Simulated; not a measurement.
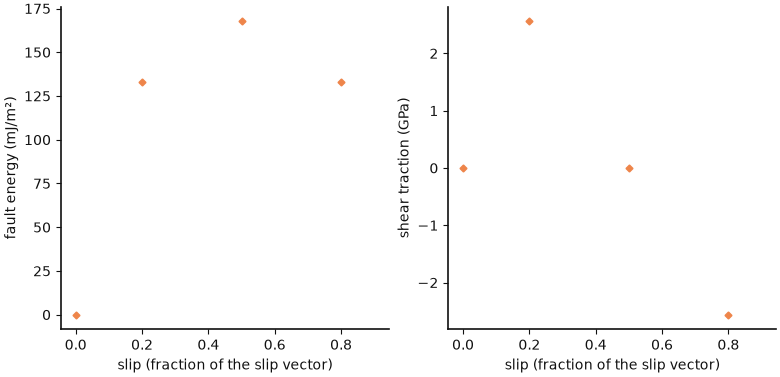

Plotted: fault energy and shear traction against slip for Ti, space group Fm-3m (No. 225).

Starting cell:
```
CELL_PARAMETERS angstrom
2.03000 -2.03000 0.00000
2.03000 0.00000 -2.03000
8.12000 8.12000 8.12000
ATOMIC_POSITIONS crystal
Ti 0.66667 0.66667 0.08332
Ti 0.00000 0.00000 0.91665
Ti 0.33333 0.33333 0.24998
Ti 0.66667 0.66667 0.58332
Ti 0.00000 0.00000 0.41665
Ti 0.33333 0.33333 0.74998
```

Computed with an electronic-structure code: rigid slide of a crystal across a plane by tilting cell vector c, one fault a cell, unrelaxed, by plane-wave density functional theory with PAW datasets, free energies less that of the undisturbed cell; scalar-relativistic. Level: r2SCAN, no spin polarisation.

| setting | value |
| --- | --- |
| wave cutoff | 500 eV |
| k mesh | 19×19×4 |
| occupations | Gaussian |
| smearing width | 0.15 eV |
| k shift | (0, 0, 0) (mesh steps) |
| start | as given |
| height of the cut | 0 (fraction of cell vector c) |
| slip vector | (1, 0) (multiples of cell vectors a and b) |

The points at slip 0.6, 0.7, 0.8 and 0.9 follow from computed ones by symmetry.

The points at slip 0.1, 0.3, 0.4, 0.6, 0.7 and 0.9 are left out of the plot. What values does the calculation give there?

| slip (fraction of the slip vector) | fault energy (mJ/m²) | shear traction (GPa) |
| --- | --- | --- |
| 0.1 | 44.9 | 2.87 |
| 0.3 | 173.7 | 0.42 |
| 0.4 | 172.8 | −0.26 |
| 0.6 | 172.8 | 0.26 |
| 0.7 | 173.7 | −0.42 |
| 0.9 | 44.9 | −2.87 |

Note: reference crystal is not relaxed.

Cost: 6 of the runs behind this (r2SCAN single point; inputs of 6 atoms) took 44 s to 3.6 min of wall time each (median 3.2 min), on 2 threads of virtual AMD Turin (Zen 5). Launch command: `dft run input.yaml --threads 2 --pin off --max-ram 5120MiB --backend cpu --events-out ev --progress --plain --runs-dir out`. The hosts were shared, so the times are rough. The program was a development build.
